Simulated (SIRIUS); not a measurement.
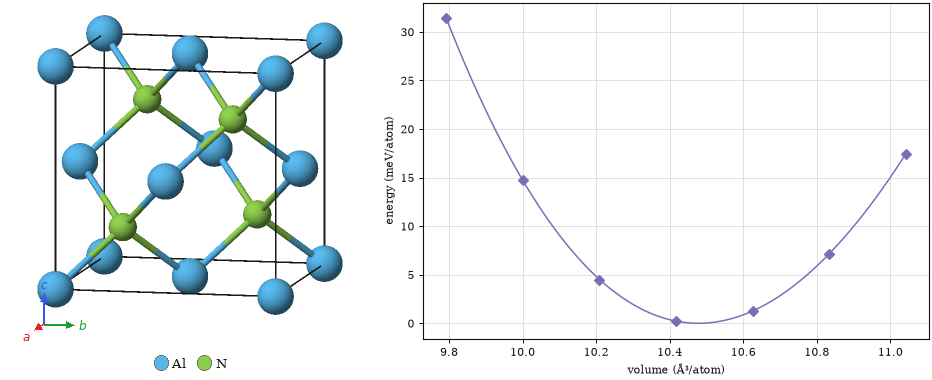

Plotted: energy against volume for AlN, space group F-43m (No. 216). The conventional cell is drawn beside the plot.

Structure:
```
CELL_PARAMETERS angstrom
0.00000 2.18399 2.18399
2.18399 0.00000 2.18399
2.18399 2.18399 0.00000
ATOMIC_POSITIONS crystal
Al 0.00000 0.00000 0.00000
N 0.25000 0.25000 0.25000
```

Calculation (SIRIUS 7.12.0): all-electron LAPW DFT, no spin polarisation; energies at scaled volumes of the given cell, shape and fractions fixed, counted from the fit's minimum, third-order Birch-Murnaghan fit. Level: PBEsol.

k mesh 10×10×10; occupations Fermi–Dirac; smearing width 0.05 eV; potentials all electron FP LAPW; program settings basis apw+lo standard, gk cutoff 4.96 1/bohr, pw cutoff 26 1/bohr.

This calculation gives: equilibrium volume 10.48 Å³/atom and bulk modulus 201 GPa.

Now Al is replaced by Y on all its sites, which gives YN in the same structure. What happens?

The equilibrium volume rises from 10.48 to 17.84 Å³/atom (+70 %) and the bulk modulus falls from 201 to 118 GPa (−41 %).

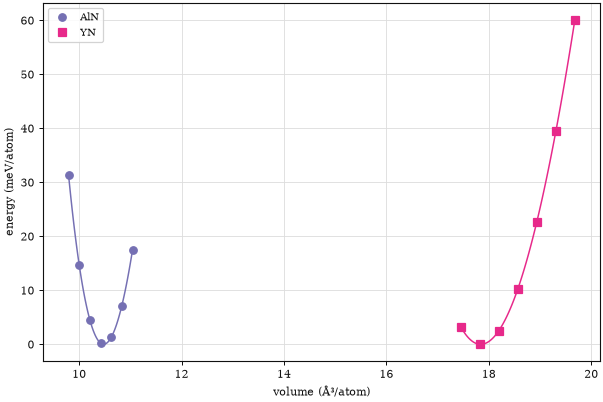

The two results together.

V0 and the bulk modulus come from third-order Birch–Murnaghan fits.

Timing: of two timed runs behind this (PBEsol equation of state; inputs of 2 atoms), the shorter needed 6.3 min of wall time and the longer 9.8 min, on one thread of Arm Neoverse V2. The hosts were shared, so the times are rough.
